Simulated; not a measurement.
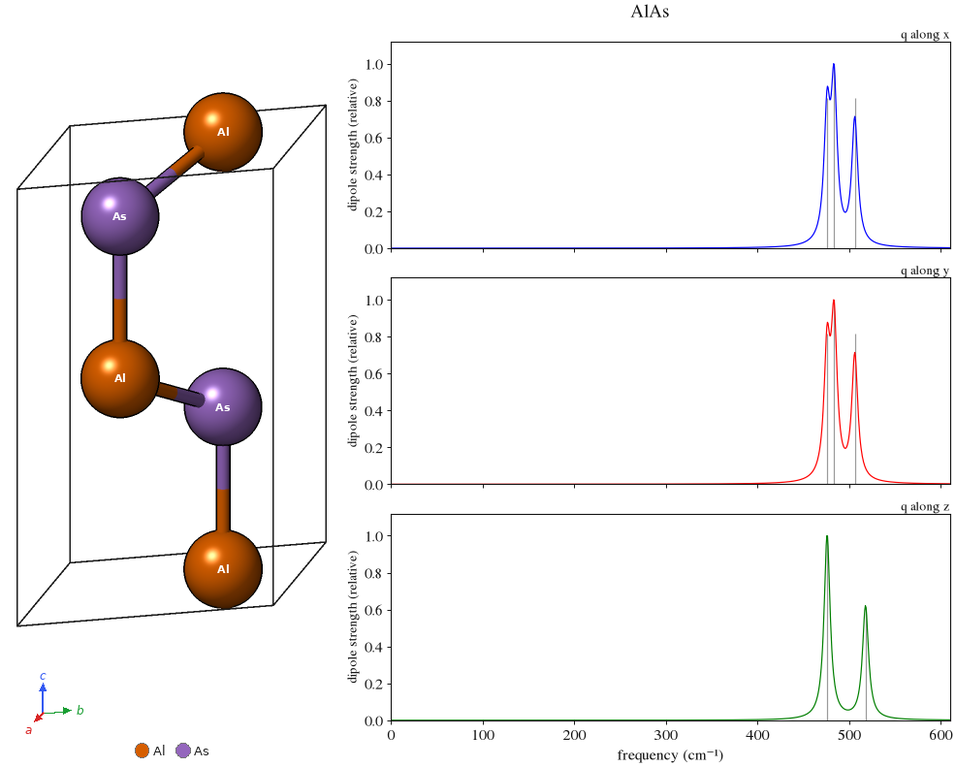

Caption: Polar optical modes, transverse and longitudinal, for each direction of approach to the zone centre for AlAs, space group P6_3mc (No. 186). Lines are broadened by Lorentzians of 8 cm⁻¹ full width; each panel is scaled to its strongest line. Modes with imaginary frequency are left out of the spectrum. The conventional cell is drawn beside the plot.

Imaginary modes appear, the softest at 61.1i cm⁻¹, so the structure is dynamically unstable. Along x the polar lines lie at 476.0, 483.6, 506.2 cm⁻¹; along y the polar lines lie at 476.0, 483.6, 506.2 cm⁻¹; along z the polar lines lie at 476.0, 517.9 cm⁻¹ (lines above 2 % of the strongest).

Method: optical phonons of an insulator on the approach to the zone centre along x, y and z with the field of polar modes, imaginary frequencies are negative; plane waves with PAW datasets. Level: PBEsol, no spin polarisation.

wave cutoff 420 eV; k mesh 12×12×6; occupations fixed; pressure 35 GPa.

Starting cell:
```xyz
4
Lattice="3.6389 0.0000 0.0000 -1.8194 3.1514 0.0000 0.0000 0.0000 6.0500" Properties=species:S:1:pos:R:3 pbc="T T T"
Al    0.0000    2.1009    0.0153
Al    1.8194    1.0505    3.0403
As    0.0000    2.1009    2.2595
As    1.8194    1.0505    5.2845
```

Limits of the calculation: response not fully shown to be converged on the k mesh.

Run time: the PBEsol phonon run behind this needed 8.2 min (wall time) on one thread of Arm Neoverse V1, with a peak memory of 1.7 GiB. The command was `dft run input.yaml --threads 1 --pin off --max-ram 3072MiB --backend cpu --events-out ev --progress --plain --runs-dir out`. The host was shared, so the time is rough. The program was a development build.
